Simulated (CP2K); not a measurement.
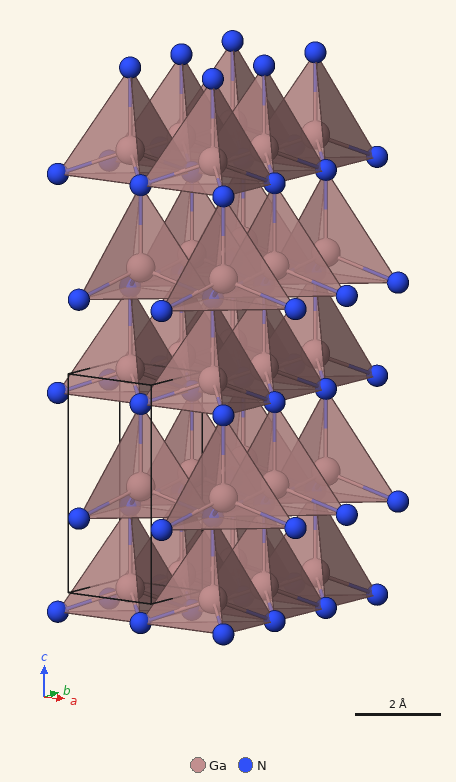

**Figure 1.** The structure (polyhedral view of the cell of the calculation, repeated 2 × 3 × 2, seen slightly off an axis; polyhedra are completed across the faces of the cell).

# GaN: single-point calculation

The run: single-point calculation of GaN (P6₃mc, 4 atoms in the cell). Method and program: with the settings of its input (CP2K 2026.2).

The structure derives from an entry of the Crystallography Open Database. The geometry comes from this level: r2SCAN. It belongs to a series of runs on one base structure; here: ALPHA = 0.05.

### Output
```
oboc3p

 CP2K| version string:                                       CP2K version 2026.2
 CP2K|            -lib tblite libvori libbqb
 CP2K| Input file name                                                   run.inp

 GLOBAL| Force Environment number                                              1
 GLOBAL| Cholesky decomposition library                                ScaLAPACK
 GLOBAL| Direct generalized diagonalization requested                          F
 GLOBAL| Matrix multiplication library                                 ScaLAPACK

 GENERATE|  Preliminary Number of Bonds generated:                             0
 GENERATE|  Achieved consistency in connectivity generation.

 *******************************************************************************
 *******************************************************************************
 **                                                                           **
 **     #####                         ##              ##                      **
 **    ##   ##            ##          ##              ##                      **
 **   ##     ##                       ##            ######                    **
 **   ##     ##  ##   ##  ##   #####  ##  ##   ####   ##    #####    #####    **
 **   ##     ##  ##   ##  ##  ##      ## ##   ##      ##   ##   ##  ##   ##   **
 **   ##  ## ##  ##   ##  ##  ##      ####     ###    ##   ######   ######    **
 **    ##  ###   ##   ##  ##  ##      ## ##      ##   ##   ##       ##        **
 **     #######   #####   ##   #####  ##  ##  ####    ##    #####   ##        **
 **           ##                                                    ##        **
 **                                                                           **
 **                                                ... make the atoms dance   **
 **                                                                           **
 **                      J. Chem. Phys. 152, 194103 (2020)                    **
 **                                                                           **
 *******************************************************************************

 *** available. The full set of unoccupied MOs will be used. Use           ***
 *** 'ADDED_MOS -1' to always use all available MOs and to get rid of this ***
 *** warning.                                                              ***

 TOTAL NUMBERS AND MAXIMUM NUMBERS

  Total number of            - Atomic kinds:                                   2
                             - Atoms:                                          4
                             - Shell sets:                                     4
                             - Shells:                                        10
                             - Primitive Cartesian functions:                 22
                             - Cartesian basis functions:                     28
                             - Spherical basis functions:                     26

  Maximum angular momentum of- Orbital basis functions:                        2
                             - Local part of the GTH pseudopotential:          2
                             - Non-local part of the GTH pseudopotential:      4

 SCF PARAMETERS         Density guess:                                    ATOMIC
                        --------------------------------------------------------
                        max_scf:                                              80
                        max_scf_history:                                       0
                        max_diis:                                              4
                        --------------------------------------------------------
                        eps_scf:                                        1.00E-06
                        eps_scf_history:                                0.00E+00
                        eps_diis:                                       1.00E-01
                        eps_eigval:                                     1.00E-05
                        --------------------------------------------------------
                        level_shift [a.u.]:                             0.000000
                        added MOs                                         8    0
                        --------------------------------------------------------
                        Mixing method:                            BROYDEN_MIXING
                                                charge density mixing in g-space
                        --------------------------------------------------------
                        Smear method:                                FERMI_DIRAC
                        Electronic temperature [K]:                        232.0
                        Electronic temperature [a.u.]:                  7.35E-04
                        Accuracy threshold:                             1.00E-10
                        --------------------------------------------------------
                        No outer SCF

 Extrapolation method: initial_guess

 Number of electrons:                                                         36
 Number of occupied orbitals:                                                 18
 Number of molecular orbitals:                                                26

 Number of orbital functions:                                                 26
 Number of independent orbital functions:                                     26

 SCF WAVEFUNCTION OPTIMIZATION

  ------------------------------------------------------------------------------
     1 NoMix/Diag. 0.50E-01    0.4     1.39167761      -169.0415847634 -1.69E+02
     2 Broy./Diag. 0.50E-01    0.6     0.02734492      -167.4042833994  1.64E+00
     3 Broy./Diag. 0.50E-01    0.6     0.21667098      -168.1419607555 -7.38E-01
     4 Broy./Diag. 0.50E-01    0.6     0.00542187      -169.3191376576 -1.18E+00
     5 Broy./Diag. 0.50E-01    0.5     0.00681951      -169.0253924099  2.94E-01
     6 Broy./Diag. 0.50E-01    0.5     0.00144379      -169.0379920071 -1.26E-02
     7 Broy./Diag. 0.50E-01    0.5     0.00007255      -169.0299537365  8.04E-03
     8 Broy./Diag. 0.50E-01    0.6     0.00005048      -169.0295904601  3.63E-04
     9 Broy./Diag. 0.50E-01    0.6     0.00000054      -169.0295654859  2.50E-05

  *** SCF run converged in     9 steps ***

  Electronic density on regular grids:        -35.9999998289        0.0000001711
  Core density on regular grids:               35.9999999975       -0.0000000025
  Total charge density on r-space grids:        0.0000001686
  Total charge density g-space grids:           0.0000001686

  Overlap energy of the core charge distribution:               0.00000001143014
  Self energy of the core charge distribution:               -244.28907363779862
  Core Hamiltonian energy:                                     74.24468905451178
  Hartree energy:                                              26.76603841968373
  Exchange-correlation energy:                                -25.75121933377655
  Electronic entropic energy:                                  -0.00000000000000
  Fermi energy:                                                 0.28765698598297

  Total energy:                                              -169.02956548594955
  Total energy (extrapolated to T->0):                       -169.02956548594955

 KPOINTS| Band Structure Calculation
 KPOINTS| Number of k-point sets                                               6
 KPOINTS| Number of added MOs/bands                                            6
 KPOINTS| Number of k-points in set    1                                       1
 KPOINTS| In units of b-vector [2pi/Bohr]
 KPOINTS| Special point     1 not specifi     0.000000     0.000000     0.000000
 KPOINTS| Time for k-point line                                            0.002
 KPOINTS| Number of k-points in set    2                                       1
 KPOINTS| In units of b-vector [2pi/Bohr]
 KPOINTS| Special point     1 not specifi     0.500000     0.000000     0.000000
 KPOINTS| Time for k-point line                                            0.002
 KPOINTS| Number of k-points in set    3                                       1
 KPOINTS| In units of b-vector [2pi/Bohr]
 KPOINTS| Special point     1 not specifi     0.333333     0.333333     0.000000
 KPOINTS| Time for k-point line                                            0.002
 KPOINTS| Number of k-points in set    4                                       1
 KPOINTS| In units of b-vector [2pi/Bohr]
 KPOINTS| Special point     1 not specifi     0.000000     0.000000     0.500000
 KPOINTS| Time for k-point line                                            0.002
 KPOINTS| Number of k-points in set    5                                       1
 KPOINTS| In units of b-vector [2pi/Bohr]
 KPOINTS| Special point     1 not specifi     0.500000     0.000000     0.500000
 KPOINTS| Time for k-point line                                            0.002
 KPOINTS| Number of k-points in set    6                                       1
 KPOINTS| In units of b-vector [2pi/Bohr]
 KPOINTS| Special point     1 not specifi     0.333333     0.333333     0.500000
 KPOINTS| Time for k-point line                                            0.002

 ENERGY| Total FORCE_EVAL ( QS ) energy [hartree]           -169.029929836447451

 FORCES| Atomic forces [hartree/bohr]
 FORCES|   Atom     x               y               z               |f|
 FORCES|      1 -9.04101394E-06  4.19778791E-06  2.15381614E-03   2.15383921E-03
 FORCES|      2  9.04100946E-06 -4.21473466E-06  2.15378751E-03   2.15381061E-03
 FORCES|      3 -2.05534962E-05  1.18649245E-05 -3.27680275E-03   3.27688869E-03
 FORCES|      4  2.05534976E-05 -1.18479642E-05 -3.27682301E-03   3.27690889E-03
 FORCES| Sum    -3.06282665E-12  1.35067918E-11 -2.24602211E-03
 FORCES| Total atomic force                                       2.24602211E-03

 STRESS| Analytical stress tensor [bar]
 STRESS|                        x                   y                   z
 STRESS|      x        1.28057870136E+05  -4.85799443128E+02   1.17298809046E-06
 STRESS|      y       -4.85799443128E+02   1.27494503610E+05  -7.02970210681E-02
 STRESS|      z        1.17298809046E-06  -7.02970210681E-02   1.52807117806E+05
 STRESS| 1/3 Trace                                             1.36119830517E+05
 STRESS| Determinant                                           2.49479602424E+15

 STRESS| Eigenvectors and eigenvalues of the analytical stress tensor [bar]
 STRESS|                        1                   2                   3
 STRESS| Eigenvalues   1.27214629610E+05   1.28337744136E+05   1.52807117806E+05
 STRESS|      x           0.499193883117      0.866490315617      0.000000054580
 STRESS|      y           0.866490315614     -0.499193883115     -0.000002778201
 STRESS|      z           0.000002380038     -0.000001434154      0.999999999996
```

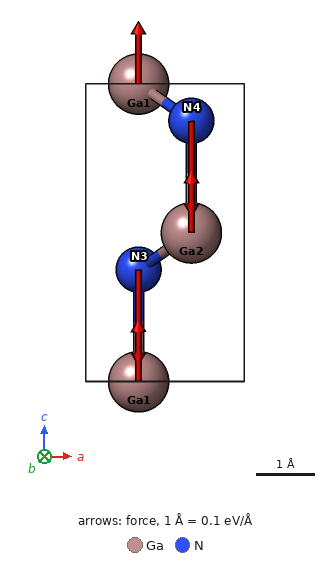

**Figure 2.** Forces on the atoms as red arrows (ball-and-stick view of the cell of the calculation, along the b axis; atoms are numbered from 1 in the order of the input). The largest act on N3, N4 (0.17 eV/Å); Ga1, Ga2 (0.11 eV/Å). The geometry is not a stationary point of this energy.

The run was set up as follows.

### Input file
```
&GLOBAL
 PROJECT run
 RUN_TYPE ENERGY_FORCE
 PRINT_LEVEL LOW
&END GLOBAL
&FORCE_EVAL
 METHOD QS
 STRESS_TENSOR ANALYTICAL
 &DFT
  BASIS_SET_FILE_NAME BASIS_MOLOPT
  POTENTIAL_FILE_NAME GTH_POTENTIALS
  &QS
   EXTRAPOLATION USE_GUESS
  &END QS
  &MGRID
   CUTOFF 500
   REL_CUTOFF 50
  &END MGRID
  &XC
   &XC_FUNCTIONAL PBE
   &END XC_FUNCTIONAL
  &END XC
  &KPOINTS
   SCHEME MONKHORST-PACK 5 5 5
   SYMMETRY F
   FULL_GRID F
  &END KPOINTS
  &SCF
   ADDED_MOS 10
   EPS_SCF 1e-6
   MAX_SCF 80
   &DIAGONALIZATION
   &END DIAGONALIZATION
   &MIXING
    METHOD BROYDEN_MIXING
    ALPHA 0.05
   &END MIXING
   &SMEAR
    METHOD FERMI_DIRAC
    ELECTRONIC_TEMPERATURE [K] 232
   &END SMEAR
   &PRINT
    &ITERATION_INFO
    &END ITERATION_INFO
   &END PRINT
  &END SCF
  &PRINT
   &BAND_STRUCTURE
    FILE_NAME bands.bs
    ADDED_MOS 6
    &KPOINT_SET
     UNITS B_VECTOR
     SPECIAL_POINT 0.00000000 0.00000000 0.00000000
     NPOINTS 0
    &END KPOINT_SET
    &KPOINT_SET
     UNITS B_VECTOR
     SPECIAL_POINT 0.50000000 0.00000000 0.00000000
     NPOINTS 0
    &END KPOINT_SET
    &KPOINT_SET
     UNITS B_VECTOR
     SPECIAL_POINT 0.33333333 0.33333333 0.00000000
     NPOINTS 0
    &END KPOINT_SET
    &KPOINT_SET
     UNITS B_VECTOR
     SPECIAL_POINT 0.00000000 0.00000000 0.50000000
     NPOINTS 0
    &END KPOINT_SET
    &KPOINT_SET
     UNITS B_VECTOR
     SPECIAL_POINT 0.50000000 0.00000000 0.50000000
     NPOINTS 0
    &END KPOINT_SET
    &KPOINT_SET
     UNITS B_VECTOR
     SPECIAL_POINT 0.33333333 0.33333333 0.50000000
     NPOINTS 0
    &END KPOINT_SET
   &END BAND_STRUCTURE
  &END PRINT
 &END DFT
 &SUBSYS
  &CELL
   A 3.18314959 0.00000000 0.00000000
   B -1.59157480 2.75668841 0.00000000
   C -0.00000000 0.00000000 5.18362563
  &END CELL
  &COORD
   SCALED
   Ga 0.33333333 0.66666667 -0.00088685
   Ga 0.66666667 0.33333333 0.49911315
   N 0.33333333 0.66666667 0.37588685
   N 0.66666667 0.33333333 0.87588685
  &END COORD
  &KIND Ga
   BASIS_SET SZV-MOLOPT-SR-GTH
   POTENTIAL GTH-PBE
  &END KIND
  &KIND N
   BASIS_SET SZV-MOLOPT-SR-GTH
   POTENTIAL GTH-PBE
  &END KIND
 &END SUBSYS
 &PRINT
  &STRESS_TENSOR
  &END STRESS_TENSOR
  &FORCES
  &END FORCES
 &END PRINT
&END FORCE_EVAL
```

Run as:
```bash
cp2k.psmp -i run.inp
```

### Results in brief

```tsv
quantity	value
outcome	converged
space group (tolerance 0.01 Å)	P6₃mc (186)
electrons treated	36
free energy	−4599.5387 eV
band gap	2.06 eV
pressure	13.61 GPa
largest force (length of the vector)	0.169 eV/Å
hardware	2 threads of Arm Neoverse V2, 24 GiB of memory available, shared host
wall time	6.6 s (CPU time 12 s)
peak memory	0.23 GiB
```

### Notes

Settings noted for this run: ALPHA = 0.05. The cell is under a pressure of 13.6 GPa at this level, so it is not at its volume of zero pressure.
